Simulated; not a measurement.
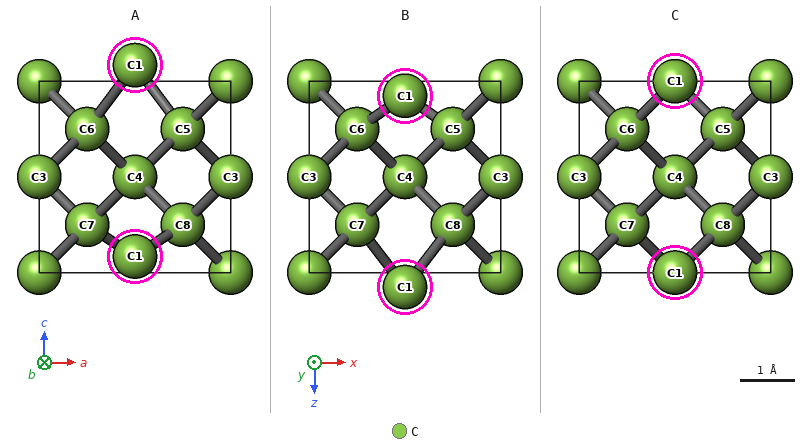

A scan of crystalline C (Fd-3m): a C atom (one in each cell of 8 atoms) is moved along Cartesian [0 0 1], all else fixed. The picture is a ball-and-stick view of the cell of the calculation, seen along the b axis. The ringed atoms are those of the scanned coordinate.

Level of theory: DFT PBE, scalar-relativistic, plane waves, PAW. Set-up: plane-wave cutoff 420 eV; k-point mesh 6 × 6 × 6; occupations gaussian; smearing width 0.05 eV; no spin polarisation. Energies (free energies at the smearing named) are counted from the cell as listed in its source, which wasn't relaxed.

> Order these geometries by energy, lowest first.

Lowest first: C (the displacement 0.00 Å, 0 meV/cell), B (the displacement 0.27 Å, 1562 meV/cell), A (the displacement −0.30 Å, 1913 meV/cell). Over the whole scan: of the computed points the lowest is at the displacement 0.00 Å, 0 meV/cell. At the ends of the scan the energy is 1913 meV/cell (−0.30 Å) and 1913 meV/cell (0.30 Å). A fit over the points gives a curvature at zero of about 44 eV/Å². The well is symmetric. At the highest point the shortest interatomic distance is 1.39 Å, against 1.54 Å in the reference. The distortion takes the space group from Fd-3m to Cmm2.

Timing: 10 of the runs behind this (PBE single point; inputs of 8 atoms) took 0.6 to 1.6 s of wall time each (median 1.2 s), on 2 threads of Intel Xeon 6975P-C (Granite Rapids). Launch command: `dft run input.yaml --threads 2 --pin off --max-ram 5120MiB --backend cpu --events-out ev --progress --plain --runs-dir out`. The hosts were shared, and the program was a development build.
